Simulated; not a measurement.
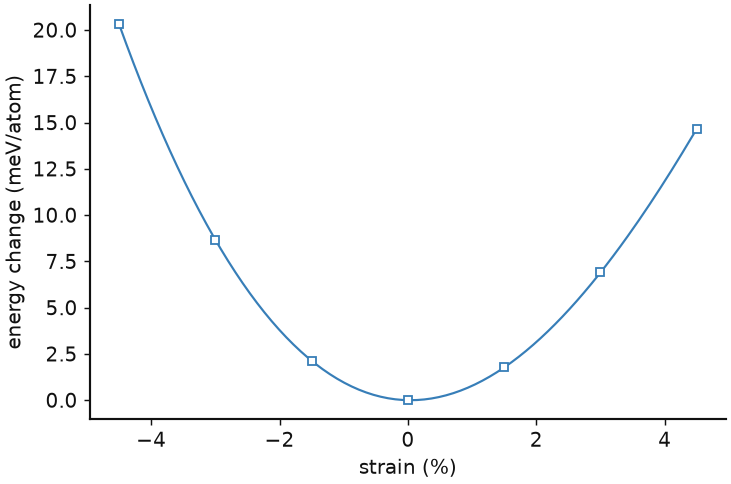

The figure shows the energy change against strain for CdAg, space group R-3m (No. 166).

The given structure:
```yaml
crystal:
  lattice:
    - [3.02112, 0.00000, 0.00000]
    - [-1.51056, 2.61636, 0.00000]
    - [0.00000, 0.00000, 14.29017]
  atoms:
    - { symbol: Cd, position: [0.66667, 0.33333, 0.83333] }
    - { symbol: Cd, position: [0.33333, 0.66667, 0.16667] }
    - { symbol: Cd, position: [0.00000, 0.00000, 0.50000] }
    - { symbol: Ag, position: [0.00000, 0.00000, 0.00000] }
    - { symbol: Ag, position: [0.66667, 0.33333, 0.33333] }
    - { symbol: Ag, position: [0.33333, 0.66667, 0.66667] }
```

Method: energy, stress and cell of a relaxed crystal along a series of strains, atoms and what the cell freedom names relaxed within the symmetry; stress is positive in compression; plane waves with PAW datasets, Γ-centred k mesh; energies extrapolated to zero smearing. Level: r2SCAN, no spin polarisation.

- wave cutoff: 500 eV
- k mesh: 15×15×4
- occupations: Gaussian
- smearing width: 0.1 eV
- strain kind: stretch along c with a and b held
- cell freedom: cell held, only c stretched

From this curve and the settings, what does the calculation give for the c/a, stress xx and stress zz at the same points?

The c/a rises from 4.5172 at strain −4.5 % to 4.9429 at 4.5 %. The stress xx falls from 3.25 GPa at strain −4.5 % to −2.31 GPa at 4.5 %, and changes sign near 0.1 %. The stress zz falls from 8.16 GPa at strain −4.5 % to −5.06 GPa at 4.5 %, and changes sign near 0.1 %.

```json
{"strain (%)": "-4.5", "c/a": "4.5172", "stress xx (GPa)": "3.25", "stress zz (GPa)": "8.16"}
{"strain (%)": "-3.0", "c/a": "4.5882", "stress xx (GPa)": "2.05", "stress zz (GPa)": "5.09"}
{"strain (%)": "-1.5", "c/a": "4.6591", "stress xx (GPa)": "0.98", "stress zz (GPa)": "2.42"}
{"strain (%)": "0.0", "c/a": "4.7301", "stress xx (GPa)": "0.03", "stress zz (GPa)": "0.07"}
{"strain (%)": "1.5", "c/a": "4.8010", "stress xx (GPa)": "-0.82", "stress zz (GPa)": "-1.98"}
{"strain (%)": "3.0", "c/a": "4.8720", "stress xx (GPa)": "-1.60", "stress zz (GPa)": "-3.68"}
{"strain (%)": "4.5", "c/a": "4.9429", "stress xx (GPa)": "-2.31", "stress zz (GPa)": "-5.06"}
```

Cost: 7 timed runs behind this (r2SCAN single point; inputs of 6 atoms) took 34 to 78 s of wall time each (median 36 s), on one thread (processor not recorded). The program was a development build.
